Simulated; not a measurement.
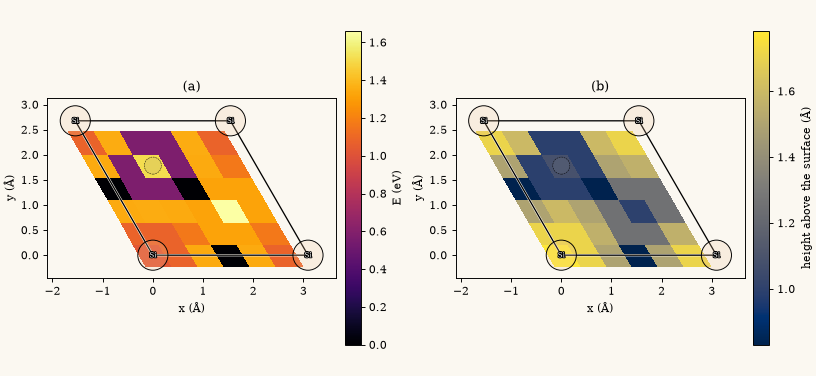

N on a SiC(001) slab cut from the P6_3mc phase, its upper half relaxed before the scan (8 atoms of substrate and one adsorbate in a 1 × 1 cell). N is moved over the surface cell; relaxed at each place: the height of the adsorbate's atoms; substrate rigid; the origin of the map has the adsorbate above Si8. Places are given modulo a cell vector. The map is drawn in real space over the plane of the surface. The grid has 6 × 6 points; 10 points were computed and 26 follow by symmetry. Energies are in eV, from the lowest grid point. With one adsorbate in each 1 × 1 cell, its nearest image is 3.1 Å away, so neighbouring adsorbates interact. The calculation used DFT PBE, scalar-relativistic, plane waves, PAW. Settings: cutoff 420 eV, k-mesh 9×9×1, gaussian smearing 0.05 eV, spin-polarised.

Panel (a) is the energy and panel (b) the computed height above the surface on the same grid.

In the figure: one coloured cell a grid point, labelled circles for the atoms of the top layer and small ones for the second layer, the outline of one cell of the plane.

**How does the height above the surface vary over the map, and what is it at the lowest grid point?**

It runs from 0.83 Å at a bridge site between two Si atoms, (0/6, 3/6) of the cell vectors to 1.78 Å at the top site over a surface Si atom, (0/6, 0/6) of the cell vectors. At the lowest grid point, a bridge site between two Si atoms, (0/6, 3/6) of the cell vectors, it is 0.83 Å.

```csv
"second ↓, first →",0/6,1/6,2/6,3/6,4/6,5/6
5/6,1.71,1.60,0.99,0.99,1.60,1.71
4/6,1.50,0.99,1.08,0.99,1.50,1.56
3/6,0.83,0.99,0.99,0.83,1.25,1.25
2/6,1.50,1.60,1.50,1.25,1.00,1.25
1/6,1.71,1.71,1.56,1.25,1.25,1.56
0/6,1.78,1.71,1.50,0.83,1.50,1.71
```

PAW datasets: the set soft_1.

Run time: the run behind this (9 atoms in its input) took 28 min of wall time on one thread of Arm Neoverse V2. Launch command: `dft run input.yaml --threads 1 --pin off --max-ram 3072MiB --backend cpu --events-out ev --progress --plain --runs-dir out`. The host was shared, and the program was a development build.
